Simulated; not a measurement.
The coordinates of a crystal:

```yaml
crystal:
  lattice:
    - [3.94189, 0.00000, 0.00000]
    - [-1.97094, 3.41377, 0.00000]
    - [0.00000, 0.00000, 13.61441]
  atoms:
    - { symbol: Se, position: [0.66667, 0.33333, 0.20833] }
    - { symbol: Se, position: [0.00000, 0.00000, 0.12500] }
    - { symbol: Se, position: [0.33333, 0.66667, 0.54167] }
    - { symbol: Se, position: [0.66667, 0.33333, 0.45833] }
    - { symbol: Se, position: [0.00000, 0.00000, 0.87500] }
    - { symbol: Se, position: [0.33333, 0.66667, 0.79167] }
```

**Give a crystallographic description of this input.**

The element is selenium. The lattice is rhombohedral (trigonal R) and the space group R-3m (No. 166). The cell holds six atoms. Se is coordinated by three Se in a trigonal pyramidal arrangement at 2.54 Å. The contacts within bonding distance build Se layers parallel to (001).

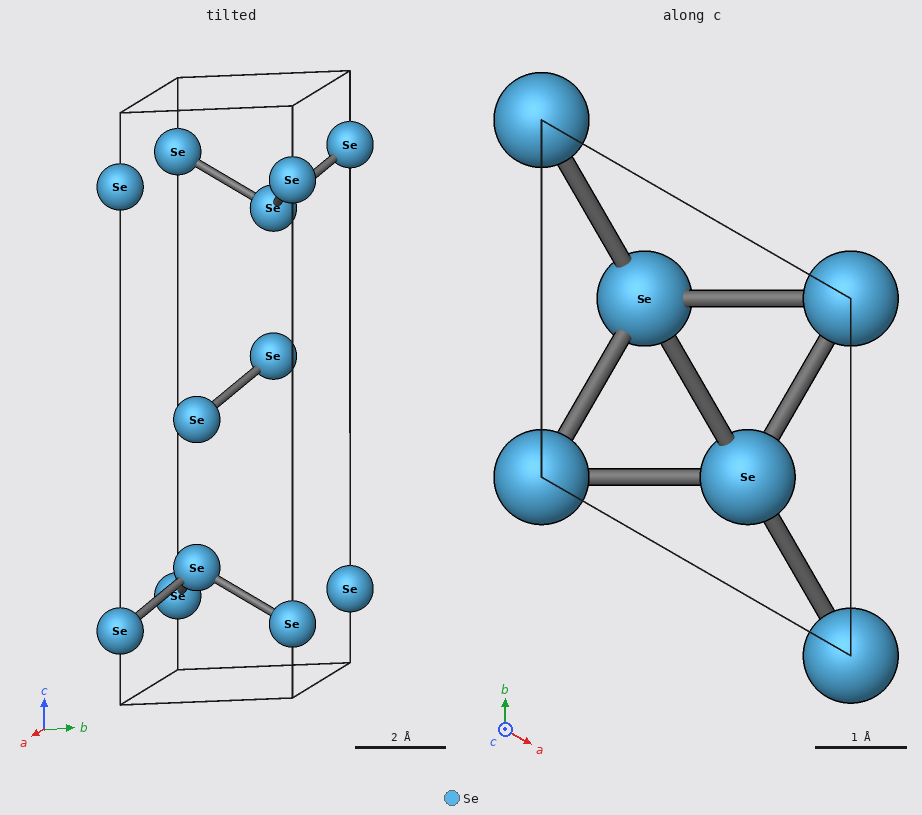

Ball-and-stick drawing of the structure, looking slightly off an axis and along the c axis. The conventional unit cell is outlined; an atom on or near a face, edge or corner is repeated at each equivalent position. Colours: selenium blue.

Its origin is a structure listed in the Materials Project. The cell was then strained or its atoms displaced on purpose. It went into a calculation with the program.

The PBEsol single point behind this (2 atoms in its input) took 16 s of wall time on one thread (processor not recorded). The program was a development build.
